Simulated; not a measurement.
This input was run:

```
crystal:
  lattice:
    - [2.7078263433, 0.0, 0.0]
    - [-1.3539131716, 2.3450464023, 0.0]
    - [0.0, 0.0, 4.26810178]
  atoms:
    - { symbol: Ru, position: [0.3333333333, 0.6666666667, 0.25] }
    - { symbol: Ru, position: [0.6666666667, 0.3333333333, 0.75] }
basis:
  ecutwfc: 420
kpoints:
  mp_grid: { grid: [9, 9, 6] }
hamiltonian:
  xc: pbe
  hubbard: { sites: [{ species: Ru, l: d, u_eff: 5.5 }] }
scf:
  occupations: { method: gaussian, width: 0.1 }
output:
  forces: true
  stress: true
  eigenvalues: true
  dos: { projected: true }
```

Command:
```bash
dft run input.yaml --threads 1 --pin off --max-ram 1331MiB --backend cpu --events-out ev --progress --plain --runs-dir out
```

What will the density of states look like?

It is a metal. The density of states at the Fermi level is about 1.7 per eV and cell (mean within 0.25 eV), or 0.86 per atom. By projected weight, the states within 0.3 eV of the Fermi level are Ru 4d almost alone. Over the range shown, the centre of the Ru 4d weight lies 2.1 eV below the Fermi level, and about 70 % of the shell is filled.

The run may have settled in a state above the lowest, so this need not be the ground state. The k mesh is coarse for this system.

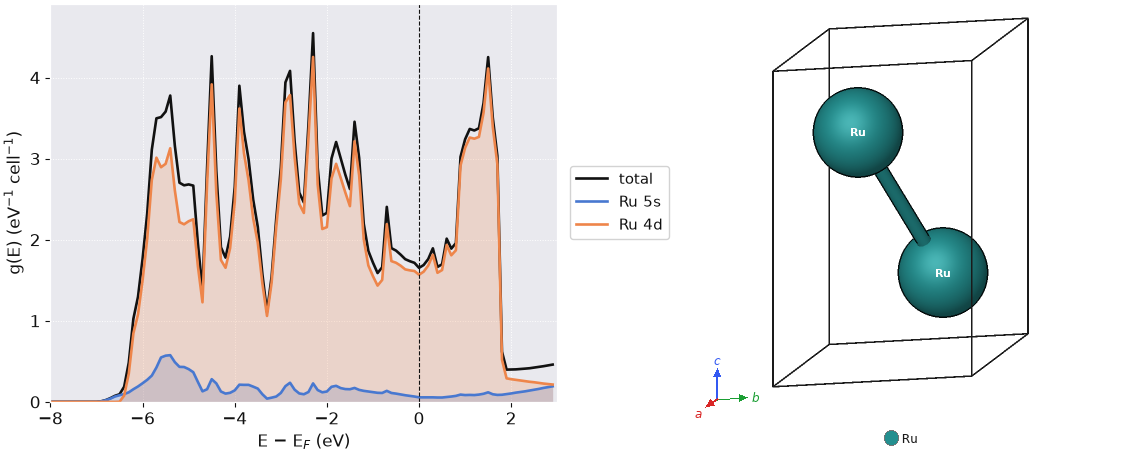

Density of states, beside the structure. Energies are counted from the Fermi level. The partial curves are projected on Löwdin-orthogonalised atomic shells.

The PBE+U single point behind this (2 atoms in its input) took 6.9 s of wall time on one thread (processor not recorded). The program was a development build.
